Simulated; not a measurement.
Geometry relaxation, with input and output: Ta₄N₃ (part 2 of 2)

Continued. System: Ta₄N₃ (7 atoms in the cell). Method: DFT PBEsol, scalar-relativistic, plane waves, PAW, no spin polarisation; cutoff 420 eV, 6×6×6 k-mesh, Gaussian smearing of 0.1 eV. The structure derives from a Materials Project entry.

Geometry of the input (Å; fractional positions):
```
-2.2032  2.2032  4.3106
2.2032  -2.2032  4.3106
2.2032  2.2032  -4.3106
Ta -0.0000  0.5000  0.5000
Ta 0.2638  0.2638  -0.0000
Ta 0.5000  0.0000  0.5000
Ta 0.7362  0.7362  0.0000
N  0.7500  0.2500  0.5000
N  0.0000  0.0000  0.0000
N  0.2500  0.7500  0.5000
```

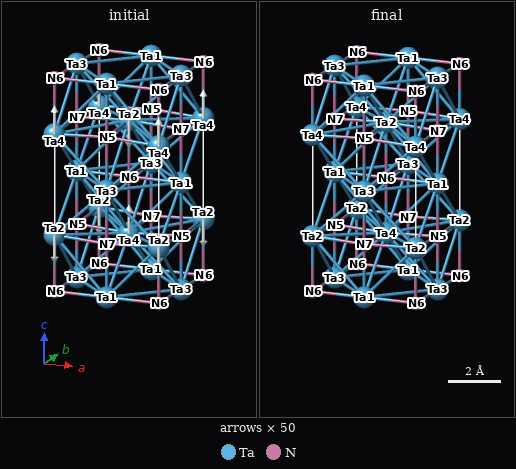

**Figure 1.** Before (left) and after (right) the relaxation, at one scale (ball-and-stick view of the cell 2 times as large as that of the calculation, set on its symmetry axes, seen slightly off an axis). The white arrows give the displacements (without the part carried along by the change of the cell), magnified 50 times. After 3 geometry steps the energy has fallen by 93.1 meV per cell of the calculation. The largest force component goes from 0.22 to 0.0013 eV/Å. The pressure goes from −9.81 to −0.09 GPa. The largest moves relative to the cell, 0.023 Å, are those of Ta2 and Ta4. N stays in place. Cell: a = b 4.406 → 4.357 Å (−1.1 %), c 8.621 → 8.547 Å (−0.9 %). Volume −3.1 %. Among the contacts that change: Ta1–Ta2 3.167 → 3.119 Å, Ta2–N6 2.274 → 2.231 Å, Ta2–Ta4 3.125 → 3.087 Å, Ta1–Ta3 3.116 → 3.081 Å. The space group stays I4/mmm (No. 139). A last SCF at the same geometry on a re-selected plane-wave basis shifts the energy by +5.5 meV per cell of the calculation. (Atoms are counted from 1 in the order of the input.)

```
basis re-selected at this cell: Δ(F+E_penalty+E_count) = +5.472e-3 eV, ΔP = -0.109 GPa vs the last step (what re-selecting the basis moved, of the pressure what is left beyond the Pulay correction that the steps carried, after the strain that the cell walked since its last selection, with what the two solves' SCF thresholds leave and, on support functions, any second-order correction that the steps lacked; it is no measure of the basis error at this ecutwfc). This SCF's stress stands 2.40e-1 GPa from its target on what of the cell is left free (relax.cell.stress_tol is 5.00e-1 GPa) and its largest allowed force component is 1.34e-3 eV/Å (relax.f_tol is 5.00e-2 eV/Å): within both
SCF converged after 4 iterations
Free energy (F): -40369.144771 eV
Harris-Foulkes:  -40369.144771 eV  (|F-HF|=5.02e-10)
Internal energy: -40369.135853 eV  (E = F + TS)
E sigma→0 (E₀):  -40369.140312 eV
Entropy (-TS):   -0.008918 eV (-1.274 meV/atom)
Fermi energy:    20.755392 eV
--- Per-component energies (eV) ---
  E_band       = -243.506191
  E_kinetic    = 1870.478588
  E_local      = -2358.435157  (includes V_loc(G=0)·N_el)
  E_nonlocal   = 206.047271
  E_hartree    = 805.367460
  E_xc         = -1052.462788
  E_vxc        = -1051.175023  (∫ρ·V_xc dr)
  E_paw        = -33459.564634  (= ΣΔE_a)
  E_vpaw       = -521.156905  (= ΣTr[D̂ρ^β])
  E_aug_tail   = 0.000921  (compensation charges beyond the density's cutoff)
  E_ewald      = -6381.506397
  E_core_change = 0.938882  (= ΣΔE_core)
  E_smearing   = -0.008918  (= −TS)
  E_closure    = -0.000000  (closes the sum)
  Σ components = -40369.144771   (vs F -40369.144771, Δ=0.00e0)
--- Forces (eV/Å), atoms counted from 1 ---
  atom   1  Ta     0.00000000    -0.00000000    -0.00000000
  atom   2  Ta    -0.00000000    -0.00000000    -0.00133758
  atom   3  Ta     0.00000000     0.00000000    -0.00000000
  atom   4  Ta     0.00000000     0.00000000     0.00133758
  atom   5  N     -0.00000000     0.00000000    -0.00000000
  atom   6  N      0.00000000     0.00000000     0.00000000
  atom   7  N      0.00000000    -0.00000000     0.00000000
  max |Σ_I F_I| component: 3.47e-18 eV/Å
--- Stress (GPa, compression-positive) ---
       -0.008202       0.000000       0.000000
        0.000000      -0.008202      -0.000000
        0.000000      -0.000000      -0.240062
  P = ⅓ Tr σ = -0.0855 GPa (-0.855 kbar)
--- Band table (eV; the first three rows and the last of 30) ---
  k-point 0: bands = ["-48.0397", "-47.9923", "-47.5006", "-47.4641", "-14.9385", "-14.9385", "-14.8426", "-14.5766", "-14.5766", "-14.4302", "-14.3705", "-14.3705", "-14.2938", "-13.9865", "-13.6479", "-13.6479", "2.4882", "3.8529", "4.1985", "13.5163", "14.1889", "14.3069", "14.3069", "15.3388", "15.3388", "15.6804", "15.8960", "16.4665", "16.9221", "16.9221", "19.4875", "19.4875", "19.7826", "20.1165", "20.1165", "21.6433", "21.6983", "21.6983", "22.0081", "24.0474", "24.0883"]
  k-point 1: bands = ["-48.0332", "-47.9976", "-47.4966", "-47.4692", "-15.0358", "-14.8412", "-14.7622", "-14.7000", "-14.6039", "-14.5503", "-14.2818", "-14.2751", "-14.2279", "-14.0319", "-13.7288", "-13.6276", "2.9102", "4.1637", "4.4711", "12.9185", "13.0787", "14.1308", "14.3148", "14.3723", "14.9151", "15.0913", "15.7445", "16.1471", "16.3108", "17.5684", "19.2960", "19.7125", "19.7952", "19.9684", "21.0821", "21.8008", "21.8178", "22.7439", "23.1029", "23.4291", "24.3579"]
  k-point 2: bands = ["-48.0202", "-48.0082", "-47.4886", "-47.4794", "-15.1918", "-14.9382", "-14.7830", "-14.6502", "-14.5554", "-14.4964", "-14.3221", "-14.1584", "-14.1341", "-14.1178", "-13.8109", "-13.5684", "3.8776", "4.8276", "5.0731", "11.5482", "11.8988", "12.6873", "13.5736", "13.6535", "14.0304", "14.0922", "14.3103", "15.2657", "17.5483", "18.9231", "19.0653", "19.5573", "20.6823", "20.9683", "22.0614", "22.6356", "22.9734", "23.1707", "23.5228", "23.5793", "23.7294"]
  k-point 29: bands = ["-48.0352", "-47.9927", "-47.5049", "-47.4642", "-15.0289", "-15.0289", "-14.5361", "-14.5361", "-14.5240", "-14.4308", "-14.3690", "-14.2982", "-14.2982", "-14.2526", "-13.6632", "-13.6632", "3.3462", "3.5680", "3.6754", "12.7201", "14.3696", "14.8082", "14.8082", "15.7977", "15.7977", "15.8828", "16.3855", "16.3855", "16.6578", "16.7604", "16.7604", "16.9942", "17.9196", "21.6275", "21.6275", "22.2749", "23.2162", "23.5654", "23.5654", "23.7985", "24.0094"]
--- Relaxed structure (4 steps of the walk, 4 accepted, 1 SCFs on fresh bases) ---
  F+E_penalty+E_count = -40369.14477138 eV   max|allowed force component| = 1.338e-3 eV/Å   (the final SCF, on the basis selected at the relaxed cell)
  cell:  # Å, volume = 81.1270 Å³
    - [-2.178561036725979, 2.178561036725979, 4.273327493167887]
    - [2.178561036725979, -2.178561036725979, 4.273327493167887]
    - [2.178561036725979, 2.178561036725979, -4.273327493167887]
  atoms:
    - { symbol: Ta, position: [-2.874505777081569e-20, 0.5, 0.5] }
    - { symbol: Ta, position: [0.26108692695781915, 0.26108692695781915, -4.479470148155703e-35] }
    - { symbol: Ta, position: [0.5, -2.874505777081569e-20, 0.5] }
    - { symbol: Ta, position: [0.738913073042181, 0.738913073042181, -3.907120031614194e-35] }
    - { symbol: N, position: [0.75, 0.25000000000000006, 0.5] }
    - { symbol: N, position: [-2.874505777081568e-20, -2.874505777081564e-20, 3.453684039294311e-35] }
    - { symbol: N, position: [0.25000000000000006, 0.75, 0.5] }
```

## Trajectory as extended XYZ (Å, eV, eV/Å), 5 frames, from step=1 to step=5
```
7
Lattice="-2.2032 2.2032 4.3106 2.2032 -2.2032 4.3106 2.2032 2.2032 -4.3106" Properties=species:S:1:pos:R:3:forces:R:3 step=1 energy=-40369.05718 pressure_GPa=-9.81
Ta    2.2032    0.0000    0.0000    0.0000   0.0000   0.0000
Ta    0.0000    0.0000    2.2745    0.0000   0.0000  -0.2190
Ta    0.0000    2.2032    0.0000    0.0000   0.0000   0.0000
Ta    0.0000    0.0000    6.3468    0.0000   0.0000   0.2190
N     0.0000    2.2032    2.1553    0.0000   0.0000   0.0000
N     0.0000    0.0000    0.0000    0.0000   0.0000   0.0000
N     2.2032    0.0000    2.1553    0.0000   0.0000   0.0000
7
Lattice="-2.1626 2.1626 4.2394 2.1626 -2.1626 4.2394 2.1626 2.1626 -4.2394" Properties=species:S:1:pos:R:3:forces:R:3 step=2 energy=-40369.10314 pressure_GPa=7.95
Ta    2.1626    0.0000    0.0000    0.0000   0.0000   0.0000
Ta    0.0000    0.0000    2.2420    0.0000   0.0000  -0.2759
Ta    0.0000    2.1626    0.0000    0.0000   0.0000   0.0000
Ta    0.0000    0.0000    6.2369    0.0000   0.0000   0.2759
N     0.0000    2.1626    2.1197    0.0000   0.0000   0.0000
N     0.0000    0.0000    0.0000    0.0000   0.0000   0.0000
N     2.1626    0.0000    2.1197    0.0000   0.0000   0.0000
7
Lattice="-2.1795 2.1795 4.2750 2.1795 -2.1795 4.2750 2.1795 2.1795 -4.2750" Properties=species:S:1:pos:R:3:forces:R:3 step=3 energy=-40369.14844 pressure_GPa=-0.43
Ta    2.1795    0.0000    0.0000    0.0000   0.0000   0.0000
Ta    0.0000    0.0000    2.2441    0.0000   0.0000  -0.1173
Ta    0.0000    2.1795    0.0000    0.0000   0.0000   0.0000
Ta    0.0000    0.0000    6.3059    0.0000   0.0000   0.1173
N     0.0000    2.1795    2.1375    0.0000   0.0000   0.0000
N     0.0000    0.0000    0.0000    0.0000   0.0000   0.0000
N     2.1795    0.0000    2.1375    0.0000   0.0000   0.0000
7
Lattice="-2.1786 2.1786 4.2733 2.1786 -2.1786 4.2733 2.1786 2.1786 -4.2733" Properties=species:S:1:pos:R:3:forces:R:3 step=4 energy=-40369.15024 pressure_GPa=0.02
Ta    2.1786    0.0000    0.0000    0.0000   0.0000   0.0000
Ta    0.0000    0.0000    2.2314    0.0000   0.0000  -0.0013
Ta    0.0000    2.1786    0.0000    0.0000   0.0000   0.0000
Ta    0.0000    0.0000    6.3152    0.0000   0.0000   0.0013
N     0.0000    2.1786    2.1367    0.0000   0.0000   0.0000
N     0.0000    0.0000    0.0000    0.0000   0.0000   0.0000
N     2.1786    0.0000    2.1367    0.0000   0.0000   0.0000
7
Lattice="-2.1786 2.1786 4.2733 2.1786 -2.1786 4.2733 2.1786 2.1786 -4.2733" Properties=species:S:1:pos:R:3:forces:R:3 step=5 energy=-40369.14477 pressure_GPa=-0.09
Ta    2.1786    0.0000    0.0000    0.0000   0.0000   0.0000
Ta    0.0000    0.0000    2.2314    0.0000   0.0000  -0.0013
Ta    0.0000    2.1786    0.0000    0.0000   0.0000   0.0000
Ta    0.0000    0.0000    6.3152    0.0000   0.0000   0.0013
N     0.0000    2.1786    2.1367    0.0000   0.0000   0.0000
N     0.0000    0.0000    0.0000    0.0000   0.0000   0.0000
N     2.1786    0.0000    2.1367    0.0000   0.0000   0.0000
```

## Results in brief

- outcome: converged
- space group (tolerance 0.01 Å): I4/mmm (139)
- electrons treated: 67
- free energy: −40369.1448 eV
- Fermi energy: 20.755 eV
- gap on the k-point mesh: none (metallic)
- pressure: −0.09 GPa
- final volume: 81.13 Å³
- largest force (length of the vector) at the end: 0.001 eV/Å
- final cell: a = 5.268 Å, b = 5.268 Å, c = 5.268 Å, α = 131.15°, β = 131.15°, γ = 71.58°
- wall time: 4.8 s (CPU time 9.1 s)
- peak memory: 0.47 GiB

## Notes

Spin–orbit coupling is left out, which matters for Ta. The cell holds an odd number of electrons but the run has no spin polarisation.
